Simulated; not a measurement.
```xyz
13
Lattice="-4.8265 0.0000 3.2382 4.8265 0.0000 3.2382 0.0000 4.8284 -3.2382" Properties=species:S:1:pos:R:3 pbc="T T T"
Sn    2.3459    2.4962    1.5592
Sn   -2.3362    2.3170    1.5600
Sn    0.0943    0.0666    0.0468
Sn   -0.0850    4.7510    0.0458
O    -2.9872    1.2624    3.2300
O     1.4022    1.5063    3.1526
O    -0.8945    1.0102    4.9298
O    -1.1401    0.5714    1.6133
O     1.1432    4.2359    1.6139
O     0.9054    3.8051   -1.5460
O    -1.3923    3.3071    3.1519
O    -1.8235    3.5462   -0.0074
F     0.0070    2.3991    0.8035
```

All numbers below come from DFT PBE, scalar-relativistic, plane waves, PAW.

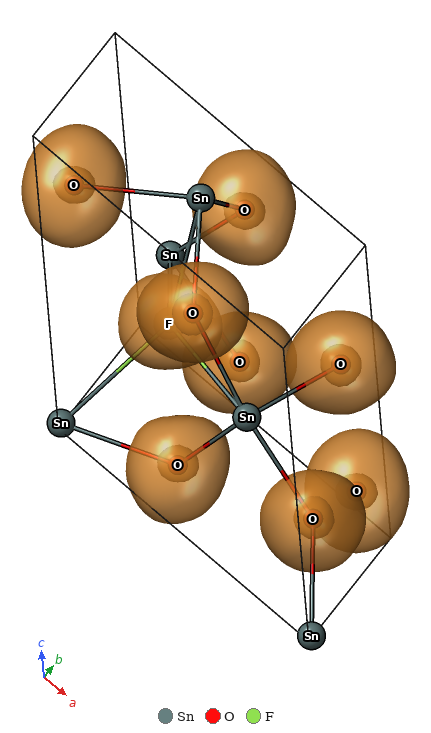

Sn₄O₈F (cell charge −1, with a compensating background) (cell with a defect). Isosurface of the ELF at 0.65 (orange), seen slightly off an axis. Core shells and regions of very low density are left out. Sticks mark near contacts.

Where are the electrons localised?

Answer. The surface consists of one region wrapped around F (its valence shell) and eight regions wrapped around O (the valence shell of each), counted in one cell of 13 atoms. Any copies at cell faces, edges or corners count once. Profiles from the grid: Sn–O (2.06 Å): the ELF peaks at about 0.80 in the valence shell of O, 0.6 Å from its nucleus, and is about 0.25 at the midpoint; no shared electron pair shows on this line. Sn–F (2.45 Å): the ELF is about 0.10 at the midpoint: no localised pair shows between them.

Cost: a run of the PBE relaxation behind this (13 atoms in its input) took 49 s of wall time on 4 threads of Arm Neoverse V1, with a peak memory of 0.59 GiB. Launch command: `dft run input.yaml --threads 4 --pin off --max-ram 10240MiB --backend cpu --events-out ev --progress --plain --runs-dir out`. The host was shared, so the time is rough. The program was a development build.
